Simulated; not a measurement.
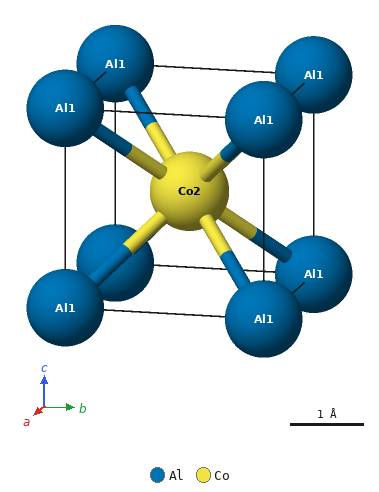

Figure 1. The structure (ball-and-stick view of the cell of the calculation, seen slightly off an axis; atoms are numbered from 1 in the order of the input). Near neighbours in the crystal (not all of them lie inside the picture): Al has 8 Co at 2.44 Å; Co has 8 Al at 2.44 Å.

# What a change does: single-point calculation on AlCo

System: AlCo (Pm-3m, 2 atoms in the cell).
Method of the first run: DFT PBEsol, scalar-relativistic, plane waves, PAW, no spin polarisation.

The structure derives from a Materials Project entry. Text and figures count atoms from 1; the logs count them from 0 in places.

## Input, the first run
```yaml
crystal:
  lattice:
    - [2.8225855378, 0.0, 0.0]
    - [0.0, 2.8225855378, 0.0]
    - [0.0, 0.0, 2.8225855378]
  atoms:
    - { symbol: Al, position: [0.0, 0.0, 0.0] }
    - { symbol: Co, position: [0.5, 0.5, 0.5] }
basis:
  ecutwfc: 420
kpoints:
  mp_grid: { grid: [18, 18, 18] }
hamiltonian:
  xc: pbesol
scf:
  occupations: { method: gaussian, width: 0.1 }
output:
  forces: true
  stress: true
  eigenvalues: true
```

Command:
```bash
dft run input.yaml --threads 1 --pin off --max-ram 2560MiB --backend cpu --events-out ev --progress --plain --runs-dir out
```

Hardware: 1 thread of AMD EPYC (Zen 3), 32 GiB of memory available, shared host.

## Output, shortened to warnings, some set-up lines, iterations and results (the first run)
```
Basis set: ecut = 420 eV, 461 PW (Γ), exchange–correlation on 40×40×40 points (8 copies of the dense FFT grid, shifted against one another)
Symmetry: 48 space group operations
k-points: 220 of 5832
Initial density: superposition of atomic densities (neutral atoms: chi_scale 0, normalization atom), corrected by the library's trained network
[...]
SCF iter   1: F=—  HF=-5618.788478 eV  |F-HF|=—  |Δ(HF+E_count)|=         —  Δρ=2.78e-2  dr2=1.07e-1  ethr=1.77e-3  ⟨swp⟩=4.2  Hψ=14235  notcnv=0
SCF iter   2: F=—  HF=-5618.778386 eV  |F-HF|=—  |Δ(HF+E_count)|=   1.01e-2  Δρ=1.22e-2  dr2=2.36e-2  ethr=5.33e-4  ⟨swp⟩=1.9  Hψ=5438  notcnv=0  defer=11
SCF iter   3: F=—  HF=-5618.775783 eV  |F-HF|=—  |Δ(HF+E_count)|=   2.60e-3  Δρ=1.59e-3  dr2=4.18e-4  ethr=1.18e-4  ⟨swp⟩=1.0  Hψ=3088  notcnv=0  defer=11
SCF iter   4: F=—  HF=-5618.775746 eV  |F-HF|=—  |Δ(HF+E_count)|=   3.69e-5  Δρ=2.16e-4  dr2=2.00e-6  ethr=2.09e-6  ⟨swp⟩=1.8  Hψ=3523  notcnv=0  defer=11
SCF iter   5: F=—  HF=-5618.775750 eV  |F-HF|=—  |Δ(HF+E_count)|=   4.54e-6  Δρ=1.21e-5  dr2=1.19e-8  ethr=9.99e-9  ⟨swp⟩=2.3  Hψ=4653  notcnv=0  defer=11
SCF iter   6: F=-5618.775750 eV  HF=-5618.775750 eV  |F-HF|=3.00e-11  |Δ(HF+E_count)|=  6.04e-10  Δρ=1.49e-6  dr2=1.70e-10  ethr=5.95e-11  ⟨swp⟩=2.1  Hψ=10354  notcnv=0
SCF 1 converged in 6 iterations: F = -5618.775750 eV  dr2 = 1.70e-10
SCF converged after 6 iterations
Free energy (F): -5618.775750 eV
Harris-Foulkes:  -5618.775750 eV  (|F-HF|=3.00e-11)
Internal energy: -5618.772589 eV  (E = F + TS)
E sigma→0 (E₀):  -5618.774169 eV
Entropy (-TS):   -0.003162 eV (-1.581 meV/atom)
Fermi energy:    14.849086 eV
--- Per-component energies (eV) ---
  E_band       = -276.383637
  E_kinetic    = 484.936562
  E_local      = -3637.286235  (includes V_loc(G=0)·N_el)
  E_nonlocal   = 468.438091
  E_hartree    = 1570.322705
  E_xc         = -199.701749
  E_vxc        = -236.993931  (∫ρ·V_xc dr)
  E_paw        = -1940.311203  (= ΣΔE_a)
  E_vpaw       = -496.124080  (= ΣTr[D̂ρ^β])
  E_aug_tail   = 0.000085  (compensation charges beyond the density's cutoff)
  E_ewald      = -2365.378403
  E_core_change = 0.207558  (= ΣΔE_core)
  E_smearing   = -0.003162  (= −TS)
  E_closure    = -0.000000  (closes the sum)
  Σ components = -5618.775750   (vs F -5618.775750, Δ=0.00e0)
--- Forces (eV/Å), atoms counted from 1 ---
  atom   1  Al    -0.00000000     0.00000000     0.00000000
  atom   2  Co     0.00000000    -0.00000000     0.00000000
  max |Σ_I F_I| component: 4.51e-29 eV/Å
--- Stress (GPa, compression-positive) ---
       -0.021608       0.000000       0.000000
        0.000000      -0.021608       0.000000
        0.000000       0.000000      -0.021608
  P = ⅓ Tr σ = -0.0216 GPa (-0.216 kbar)
```

For the second run the input was changed thus:
```diff
-    - [2.8225855378, 0.0, 0.0]
-    - [0.0, 2.8225855378, 0.0]
-    - [0.0, 0.0, 2.8225855378]
+    - [2.8790372485, 0.0, 0.0]
+    - [0.0, 2.8790372485, 0.0]
+    - [0.0, 0.0, 2.7820539268]
+  hubbard: { sites: [{ species: Co, l: d, u_eff: 1.0 }], double_counting: amf }
+  n_extra_bands: 16
```

What does this change do to the results?

The total energies belong to different models, so their difference says nothing on which is more stable or more accurate. The pressure goes from −0.02 to −4.53 GPa. The volume per atom goes from 11.24 to 11.53 Å³. The SCF takes 8 iterations against 6. The irreducible k-points go from 220 to 550. On the same kind of shared host the second run took about 3.1 times as long. The two runs start from different initial densities, which also moves the count.

## Output, shortened to warnings, some set-up lines, iterations and results (the second run)
```
Basis set: ecut = 420 eV, 461 PW (Γ), exchange–correlation on 40×40×40 points (8 copies of the dense FFT grid, shifted against one another)
Symmetry: 16 space group operations
k-points: 550 of 5832
Initial density: superposition of atomic densities (chi_scale 0.1, normalization cell, long waves kept (reshape's long-wave potential 0.00 eV rms))
[...]
SCF iter   1: F=—  HF=-5619.048165 eV  |F-HF|=—  |Δ(HF+E_count)|=         —  Δρ=5.91e-2  dr2=8.98e-1  ethr=3.10e-3  ⟨swp⟩=4.5  Hψ=56520  notcnv=0  defer=3479
SCF iter   2: F=—  HF=-5618.962943 eV  |F-HF|=—  |Δ(HF+E_count)|=   8.52e-2  Δρ=7.15e-2  dr2=5.53e-1  ethr=3.10e-3  ⟨swp⟩=3.0  Hψ=24745  notcnv=0  defer=5126
SCF iter   3: F=—  HF=-5618.869867 eV  |F-HF|=—  |Δ(HF+E_count)|=   9.31e-2  Δρ=4.92e-2  dr2=4.76e-1  ethr=2.76e-3  ⟨swp⟩=2.4  Hψ=16746  notcnv=0  defer=5142
SCF iter   4: F=—  HF=-5618.790245 eV  |F-HF|=—  |Δ(HF+E_count)|=   7.96e-2  Δρ=7.58e-3  dr2=8.09e-3  ethr=2.38e-3  ⟨swp⟩=2.0  Hψ=21893  notcnv=0  defer=5221
SCF iter   5: F=—  HF=-5618.791654 eV  |F-HF|=—  |Δ(HF+E_count)|=   1.41e-3  Δρ=6.26e-3  dr2=5.95e-3  ethr=4.04e-5  ⟨swp⟩=2.4  Hψ=12319  notcnv=0  defer=5221
SCF iter   6: F=—  HF=-5618.791350 eV  |F-HF|=—  |Δ(HF+E_count)|=   3.04e-4  Δρ=2.77e-4  dr2=1.55e-5  ethr=2.98e-5  ⟨swp⟩=1.0  Hψ=9079  notcnv=0  defer=5221
SCF iter   7: F=—  HF=-5618.791347 eV  |F-HF|=—  |Δ(HF+E_count)|=   2.60e-6  Δρ=9.50e-5  dr2=4.57e-7  ethr=7.77e-8  ⟨swp⟩=2.1  Hψ=14403  notcnv=0  defer=5221
SCF iter   8: F=-5618.791347 eV  HF=-5618.791347 eV  |F-HF|=5.78e-10  |Δ(HF+E_count)|=   5.04e-8  Δρ=9.91e-6  dr2=7.99e-9  ethr=5.00e-10  ⟨swp⟩=10.1  Hψ=78962  notcnv=0
SCF 1 converged in 8 iterations: F = -5618.791347 eV  dr2 = 7.99e-9
SCF converged after 8 iterations
Free energy (F): -5618.791347 eV
Harris-Foulkes:  -5618.791347 eV  (|F-HF|=5.78e-10)
Internal energy: -5618.787249 eV  (E = F + TS)
E sigma→0 (E₀):  -5618.789298 eV
Entropy (-TS):   -0.004098 eV (-2.049 meV/atom)
Fermi energy:    14.437310 eV
--- Per-component energies (eV) ---
  E_band       = -284.380380
  E_kinetic    = 483.571509
  E_local      = -3668.769488  (includes V_loc(G=0)·N_el)
  E_nonlocal   = 468.177697
  E_hartree    = 1582.302232
  E_xc         = -199.217519
  E_vxc        = -236.365166  (∫ρ·V_xc dr)
  E_hubbard    = -0.037763  (on-site DFT+U / exact-exchange correction)
  E_vhub       = -0.075516  (the Hubbard potential's part of the band-sum identity)
  E_paw        = -1939.965076  (= ΣΔE_a)
  E_vpaw       = -495.528546  (= ΣTr[D̂ρ^β])
  E_aug_tail   = 0.000048  (compensation charges beyond the density's cutoff)
  E_ewald      = -2345.056447
  E_core_change = 0.207558  (= ΣΔE_core)
  E_smearing   = -0.004098  (= −TS)
  E_closure    = 0.000000  (closes the sum)
  Σ components = -5618.791347   (vs F -5618.791347, Δ=0.00e0)
DFT+U double counting: amf (around mean field; hamiltonian.hubbard.double_counting)
--- Forces (eV/Å), atoms counted from 1 ---
  atom   1  Al    -0.00000000     0.00000000     0.00000000
  atom   2  Co     0.00000000     0.00000000     0.00000000
  max |Σ_I F_I| component: 6.15e-29 eV/Å
--- Stress (GPa, compression-positive) ---
       -6.856635       0.000000       0.000000
        0.000000      -6.856635       0.000000
        0.000000       0.000000       0.113280
  P = ⅓ Tr σ = -4.5333 GPa (-45.333 kbar)
Occupation matrices written to [file]
```

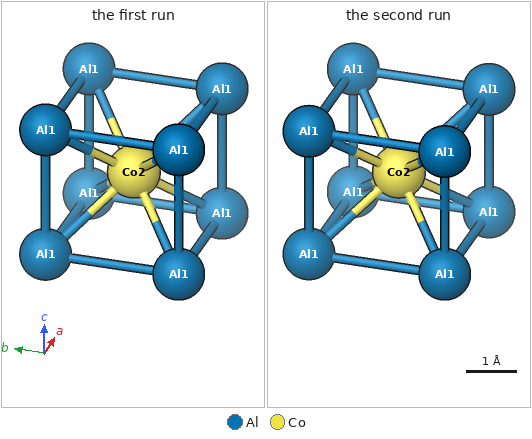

Figure 2. The two input geometries at one scale (ball-and-stick view of the cell of the calculation, seen at an oblique angle). The atoms keep their places relative to the cell (all moves are under 0.005 Å). The volume changes by +2.5 %, with a = b 2.823 → 2.879 Å (+2.0 %), c 2.823 → 2.782 Å (−1.4 %). Among the contacts that change: Al1–Al1 2.823 → 2.879 Å, Co2–Co2 2.823 → 2.879 Å, Al1–Co2 2.444 → 2.466 Å.

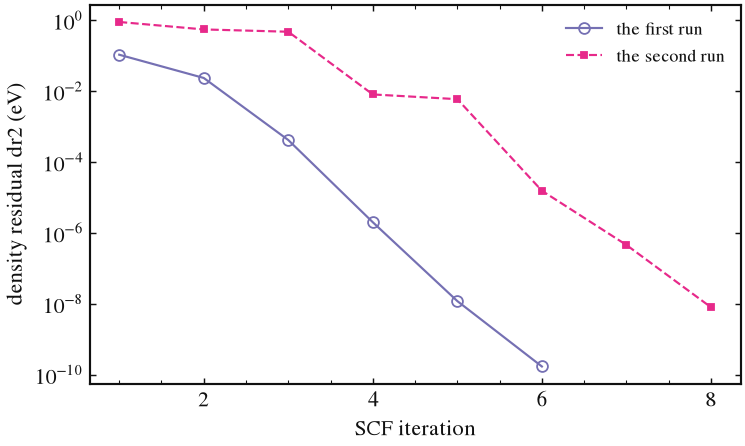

Figure 3. Convergence of the two runs: density residual dr2 against the SCF iteration. The first run takes 6 iterations in all, and the second run takes 8.

## The two runs side by side

```tsv
quantity	the first run	the second run
outcome	converged	converged
free energy per atom (eV)	−2809.3879	−2809.3957
energy per atom, smearing taken to zero (eV)	−2809.3871	−2809.3946
gap on the mesh (eV)	0.00	0.00
pressure (GPa)	−0.02	−4.53
volume per atom (Å³)	11.24	11.53
largest force (eV/Å)	0.000	0.000
SCF iterations	6	8
irreducible k-points	220	550
plane waves at Γ	461	461
wall time (shared host)	5.2 s	16 s
```

For both runs: The run has no spin polarisation, so a magnetic state may lie lower.
